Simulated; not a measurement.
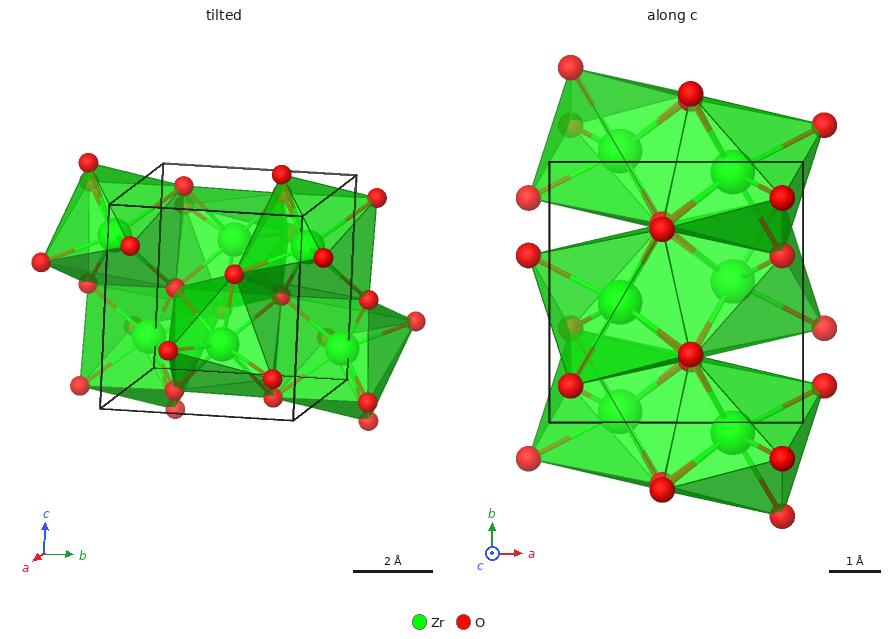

The image is a polyhedral drawing of a crystal, viewed slightly off an axis and along the c axis. The wireframe shows the conventional unit cell. A few atoms beyond the faces are included.

ZrO₂, space group P2_1/c (No. 14), a = 5.05 Å, b = 5.12 Å, c = 5.22 Å, α = 90.00°, β = 99.41°, γ = 90.00°.

Level of theory and settings: DFT, PBE, plane waves, PAW, wavefunction cutoff 420 eV, k-points about 0.21 Å⁻¹ apart, Fermi-Dirac smearing of 0.02 eV, no spin polarisation.

### What is the band gap, if any?

An insulator at this level, with a gap of 3.87 eV, indirect; the smallest direct gap is 3.92 eV.

### State the hydrostatic pressure.

The computed pressure is 15.8 GPa (compressed: it would expand). The stress isn't hydrostatic: its largest component is 19.4 GPa in size.

The model was built from a structure listed in the Materials Project. The cell was then strained or its atoms displaced on purpose. A calculation with the program used it as input.

At this level of theory the cell isn't at rest (compressed, at 16 GPa), so its distances can differ from those at equilibrium, the more so the softer the solid.

The PBE single point behind this (12 atoms in its input) needed 5.4 s of wall time on one NVIDIA H100 GPU, with 2 threads of AMD EPYC 7R13 (Zen 3). The host was shared, and the program was a development build.
